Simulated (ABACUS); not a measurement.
# Hf2S (P6_3/mmc) in ABACUS: reference runs

Reference runs on Hf2S: the cell as given and a disturbed copy.

Program: ABACUS 3.10.1. These are calculated values, not measurements. Logs are shortened: lines on timing, memory, paths and dates and some standing lists are left out, and cuts for length are marked.

## Step 1: Starting point

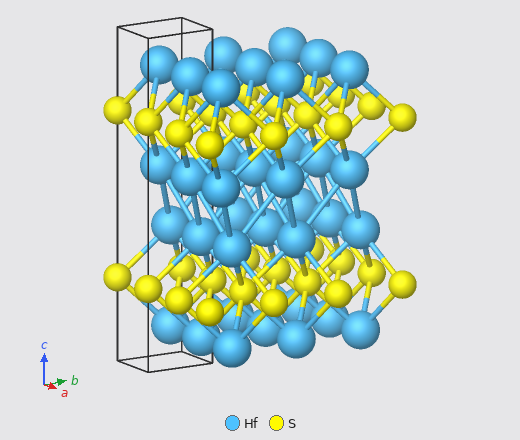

The structure, seen slightly off an axis (hafnium blue, sulfur yellow).

The cell comes from a database or a generator and needn't be the stable form of this composition.

## Step 2: Single point, PBE

Input file INPUT:

```
INPUT_PARAMETERS
suffix              Hf2S
calculation         scf
basis_type          pw
pseudo_dir          ./
symmetry            1
dft_functional      pbe
ecutwfc             58
pseudo_rcut         10
nspin               1
nbands              36
ks_solver           dav
smearing_method     fd
smearing_sigma      0.00367493
scf_thr             1e-08
scf_nmax            100
mixing_type         broyden
mixing_beta         0.7
cal_force           1
cal_stress          1
kpar                4
```

Input file STRU:

```
ATOMIC_SPECIES
Hf 178.4900 Hf.upf
S 32.0600 S.upf

LATTICE_CONSTANT
1.8897261246

LATTICE_VECTORS
3.3742737662 0.0000000000 0.0000000000
-1.6871368831 2.9222068008 0.0000000000
0.0000000000 0.0000000000 11.7174070300

ATOMIC_POSITIONS
Direct

Hf
0.0
4
0.3333333333 0.6666666667 0.1001883600 1 1 1
0.6666666667 0.3333333333 0.6001883600 1 1 1
0.3333333333 0.6666666667 0.3998116400 1 1 1
0.6666666667 0.3333333333 0.8998116400 1 1 1

S
0.0
2
0.0000000000 0.0000000000 0.2500000000 1 1 1
0.0000000000 0.0000000000 0.7500000000 1 1 1
```

Input file KPT:

```
K_POINTS
0
Gamma
9 9 3 0 0 0
```

Potentials or basis: PseudoDojo NC SR 0.4.1 PBE standard, plane waves.

On the command line:

```sh
OMP_NUM_THREADS=1 mpirun -np 4 abacus > log
```

running log:

```text
ABACUS v3.10.1

               Atomic-orbital Based Ab-initio Computation at UStc

 ------------------------------------------------------------------------------------

 READING GENERAL INFORMATION
                           global_out_dir = OUT.Hf2S/
                           global_in_card = INPUT
                               pseudo_dir = ./
                              orbital_dir =
                                    DSIZE = 4
                                    GSIZE = 1

 READING UNITCELL INFORMATION
                                    ntype = 2
                  lattice constant (Bohr) = 1.88973
              lattice constant (Angstrom) = 1

 READING ATOM TYPE 1
                               atom label = Hf
                      L=0, number of zeta = 1
                      L=1, number of zeta = 1
                      L=2, number of zeta = 1
             number of atom for this type = 4

 READING ATOM TYPE 2
                               atom label = S
                      L=0, number of zeta = 1
                      L=1, number of zeta = 1
                      L=2, number of zeta = 1
             number of atom for this type = 2

                        TOTAL ATOM NUMBER = 6
DIRECT COORDINATES
    atom                   x                   y                   z     mag                  vx                  vy                  vz
taud_Hf1            0.3333333333        0.6666666667        0.1001883600  0.0000        0.0000000000        0.0000000000        0.0000000000
taud_Hf2            0.6666666667        0.3333333333        0.6001883600  0.0000        0.0000000000        0.0000000000        0.0000000000
taud_Hf3            0.3333333333        0.6666666667        0.3998116400  0.0000        0.0000000000        0.0000000000        0.0000000000
taud_Hf4            0.6666666667        0.3333333333        0.8998116400  0.0000        0.0000000000        0.0000000000        0.0000000000
taud_S1            0.0000000000        0.0000000000        0.2500000000  0.0000        0.0000000000        0.0000000000        0.0000000000
taud_S2            0.0000000000        0.0000000000        0.7500000000  0.0000        0.0000000000        0.0000000000        0.0000000000

                          Volume (Bohr^3) = 779.685
                             Volume (A^3) = 115.537

 Lattice vectors: (Cartesian coordinate: in unit of a_0)
             +3.37427                  +0                  +0
             -1.68714            +2.92221                  +0
                   +0                  +0            +11.7174
 Reciprocal vectors: (Cartesian coordinate: in unit of 2 pi/a_0)
             +0.29636           +0.171104                  -0
                   -0           +0.342207                  -0
                   +0                  -0          +0.0853431
 The esolver type has been set to : ksdft_pw

                PAO radial cut off (Bohr) = 10

 Read in pseudopotential file is Hf.upf
                     pseudopotential type = NC
          exchange-correlation functional = PBE
                 nonlocal core correction = 1
                        valence electrons = 12
                                     lmax = 3
                           number of zeta = 4
                     number of projectors = 8
                           L of projector = 0
                           L of projector = 0
                           L of projector = 1
                           L of projector = 1
                           L of projector = 2
                           L of projector = 2
                           L of projector = 3
                           L of projector = 3
                PAO radial cut off (Bohr) = 10

 Read in pseudopotential file is S.upf
                     pseudopotential type = NC
          exchange-correlation functional = PBE
                 nonlocal core correction = 1
                        valence electrons = 6
                                     lmax = 2
                           number of zeta = 2
                     number of projectors = 6
                           L of projector = 0
                           L of projector = 0
                           L of projector = 1
                           L of projector = 1
                           L of projector = 2
                           L of projector = 2
     initial pseudo atomic orbital number = 48

 SETUP THE ELECTRONS NUMBER
            electron number of element Hf = 12
      total electron number of element Hf = 48
             electron number of element S = 6
       total electron number of element S = 12
            AUTOSET number of electrons:  = 60
                           occupied bands = 30
                                   NBANDS = 36
                                   NLOCAL = 54

%%%%%%%%%%%%%%%%%%%%%%%%%%%%%%%%%%%%%%%%%%%%%%%%%%%%%%%%%%%%%%%%%%%%%%%%%%%%%%%%%%%%%%%%%%%%%%%%%%%%%%%%%%
 Warning: the number of valence electrons in pseudopotential > 4 for Hf: [Xe] 4f14 5d2 6s2
 Pseudopotentials with additional electrons can yield (more) accurate outcomes, but may be less efficient.
 If you're confident that your chosen pseudopotential is appropriate, you can safely ignore this warning.
%%%%%%%%%%%%%%%%%%%%%%%%%%%%%%%%%%%%%%%%%%%%%%%%%%%%%%%%%%%%%%%%%%%%%%%%%%%%%%%%%%%%%%%%%%%%%%%%%%%%%%%%%%

 SETUP THE PLANE WAVE BASIS
 energy cutoff for charge/potential (unit:Ry) = 232
            fft grid for charge/potential = [ 32, 32, 108 ]
                        fft grid division = [ 1, 1, 1 ]
        big fft grid for charge/potential = [ 32, 32, 108 ]
                                     nbxx = 110592
                                     nrxx = 110592

 SETUP PLANE WAVES FOR CHARGE/POTENTIAL
                    number of plane waves = 46559
                         number of sticks = 649

 PARALLEL PW FOR CHARGE/POTENTIAL
     PROC   COLUMNS(POT)             PW
        1            649          46559
 --------------- sum -------------------
        1            649          46559
                            number of |g| = 2291
[... 40 lines left out ...]
                                       C6 = 0
                                       S1 = 3
                                       S3 = 0
                                       S4 = 0
                                       S6 = 2
                              POINT GROUP = D_3d
                                       C2 = 7
                                       C3 = 2
                                       C4 = 0
                                       C6 = 2
                                       S1 = 7
                                       S3 = 2
                                       S4 = 0
                                       S6 = 2
               POINT GROUP IN SPACE GROUP = D_6h

 SETUP K-POINTS
                                    nspin = 1
                   Input type of k points = Monkhorst-Pack(Gamma)
                                   nkstot = 243
                       right hand lattice = 1
(for reciprocal lattice: )
                             BRAVAIS TYPE = 4
                     BRAVAIS LATTICE NAME = 04. Hexagonal cell
                                    ibrav = 4
                       right hand lattice = 1
(for k-lattice: )
                             BRAVAIS TYPE = 4
                     BRAVAIS LATTICE NAME = 04. Hexagonal cell
                                    ibrav = 4
                       right hand lattice = 1
                        ROTATION MATRICES = 24
                               nkstot_ibz = 24
K-POINTS REDUCTION ACCORDING TO SYMMETRY
     IBZ    DIRECT_X    DIRECT_Y    DIRECT_Z  WEIGHT  ibz2bz
       1  0.00000000  0.00000000  0.00000000  0.0041       0
       2 -0.11111111  0.11111111  0.00000000  0.0247       1
       3 -0.22222222  0.22222222  0.00000000  0.0247       2
       4 -0.33333333  0.33333333  0.00000000  0.0247       3
       5 -0.44444444  0.44444444  0.00000000  0.0247       4
       6 -0.11111111  0.22222222  0.00000000  0.0247      10
[... 16 lines left out ...]
      23  0.44444444  0.33333333  0.33333333  0.0988     102
      24  0.33333333  0.33333333  0.33333333  0.0165     111

                               nkstot now = 24
[... K-POINTS DIRECT COORDINATES: 24 rows ...]

           k-point number in this process = 6
       minimum distributed K point number = 6
[... stars of the k points ...]

[... K-POINTS CARTESIAN COORDINATES: 6 rows ...]

[... K-POINTS DIRECT COORDINATES: 6 rows ...]

 SETUP PLANE WAVES FOR WAVE FUNCTIONS
     energy cutoff for wavefunc (unit:Ry) = 58
              fft grid for wave functions = [ 32, 32, 108 ]
                    number of plane waves = 7011
                         number of sticks = 187

 PARALLEL PW FOR WAVE FUNCTIONS
     PROC   COLUMNS(POT)             PW
        1            187           7011
 --------------- sum -------------------
        1            187           7011

 SETUP NONLOCAL PSEUDOPOTENTIALS IN PLANE WAVE BASIS
 Hf non-local projectors:
 projector 1 L=0
 projector 2 L=0
 projector 3 L=1
 projector 4 L=1
 projector 5 L=2
 projector 6 L=2
 projector 7 L=3
 projector 8 L=3
 S non-local projectors:
 projector 1 L=0
 projector 2 L=0
 projector 3 L=1
 projector 4 L=1
 projector 5 L=2
 projector 6 L=2
      TOTAL NUMBER OF NONLOCAL PROJECTORS = 164

 Init Non-Local PseudoPotential table :
 Init Non-Local-Pseudopotential done.

                                     npwx = 5827

 Make real space PAO into reciprocal space.
       max mesh points in Pseudopotential = 1001
     dq(describe PAO in reciprocal space) = 0.01
                                    max q = 918

 number of pseudo atomic orbitals for Hf is 4
WARNING: norm of atomic wavefunction # 3 of atomic type Hf is 0.999757, renormalized
WARNING: norm of atomic wavefunction # 4 of atomic type Hf is 0.999781, renormalized

 number of pseudo atomic orbitals for S is 2
WARNING: norm of atomic wavefunction # 2 of atomic type S is 0.999996, renormalized

 -------------------------------------------
 SELF-CONSISTENT
 -------------------------------------------
                                 init_chg = atomic

 PW ALGORITHM --------------- ION=   1  ELEC=   1--------------------------------

 Notice: Threshold on eigenvalues was too large.
 hsover_error=0.6 > DRHO=0.218382
 Origin diag ethr = 0.01
 New diag ethr = 0.00036397

 Density error is 0.214147877111
                          Error Threshold = 0.000363970457645
----------------------------------------------------------
     Energy           Rydberg                 eV
----------------------------------------------------------
 E_KohnSham     -495.8720677720      -6746.6856007418
 E_Harris       -498.4298899339      -6781.4865566132
 E_Fermi        1.0753828795         14.6313346928
----------------------------------------------------------
[... 75 lines left out ...]
 Density error is 1.6081768069e-09
                          Error Threshold = 2.99853436458e-10
----------------------------------------------------------
     Energy           Rydberg                 eV
----------------------------------------------------------
 E_KohnSham     -495.9089193192      -6747.1869917639
 E_KS(sigma->0) -495.9080396022      -6747.1750225999
 E_Harris       -495.9090731447      -6747.1890846673
 E_band         -38.2505918610       -520.4260011826
 E_one_elec     -75.2230988627       -1023.4627657498
 E_Hartree      61.2719935230        833.6482397324
 E_xc           -127.0796532310      -1729.0073838056
 E_Ewald        -354.8764013146      -4828.3411436128
 E_entropy(-TS) -0.0017594340        -0.0239383280
 E_descf        0.0000000000         0.0000000000
 E_exx          0.0000000000         0.0000000000
 E_Fermi        1.0640552366         14.4772142051
----------------------------------------------------------

 charge density convergence is achieved
 final etot is -6747.1869918 eV
 EFERMI = 14.477214205 eV

 STATE ENERGY(eV) AND OCCUPATIONS    NSPIN == 1
 1/6 kpoint (Cartesian) = 0.0000 0.0000 0.0000 (5807 pws)
       1       -47.8587     0.00823045
       2       -47.8558     0.00823045
       3       -47.8114     0.00823045
       4       -47.8084     0.00823045
       5       -16.8722     0.00823045
       6       -16.7562     0.00823045
[... 218 lines left out ...]
      35        15.8544    5.38369e-14
      36        16.0599    8.84486e-16

------------------------------------------------------------------------------------------
 TOTAL-FORCE (eV/Angstrom)
------------------------------------------------------------------------------------------
                       Hf1         0.0000000000         0.0000000000         0.0510313017
                       Hf2         0.0000000000         0.0000000000         0.0510313017
                       Hf3         0.0000000000         0.0000000000        -0.0510313017
                       Hf4         0.0000000000         0.0000000000        -0.0510313017
                        S1         0.0000000000         0.0000000000         0.0000000000
                        S2         0.0000000000         0.0000000000         0.0000000000
------------------------------------------------------------------------------------------

----------------------------------------------------------------
 TOTAL-STRESS (KBAR)
----------------------------------------------------------------
        16.2676778916        -0.0000000000         0.0000000000
        -0.0000000000        16.2676778921        -0.0000000000
        -0.0000000000         0.0000000000        33.2433154993
----------------------------------------------------------------
 TOTAL-PRESSURE: 21.926224 KBAR

 --------------------------------------------
 !FINAL_ETOT_IS -6747.1869917638514380 eV
 --------------------------------------------
```

Wall time 17 s (4 MPI ranks of Intel Xeon 6975P-C (Granite Rapids), shared host); peak memory 0.64 GiB.

Results:

* Free energy: -6747.1870 eV
* Pressure: 2.2 GPa
* Largest force: 0.051 eV/Å
* Band gap on the k mesh: none (metal or under the smearing width)

Forces in eV/Å, atoms in the order of the input:
```
Hf   0.000  0.000  0.051
Hf   0.000  0.000  0.051
Hf   0.000  0.000 -0.051
Hf   0.000  0.000 -0.051
S    0.000  0.000  0.000
S    0.000  0.000  0.000
```

Stress tensor (GPa, compression positive):
```
1.63 0.00 0.00
0.00 1.63 0.00
0.00 0.00 3.32
```

Caveat: there are fewer bands than atomic start orbitals, so a level may be missed at k points of high symmetry. The run has no spin-orbit coupling, so splittings on Hf are missing.

(Continued in part 2 of 2.)
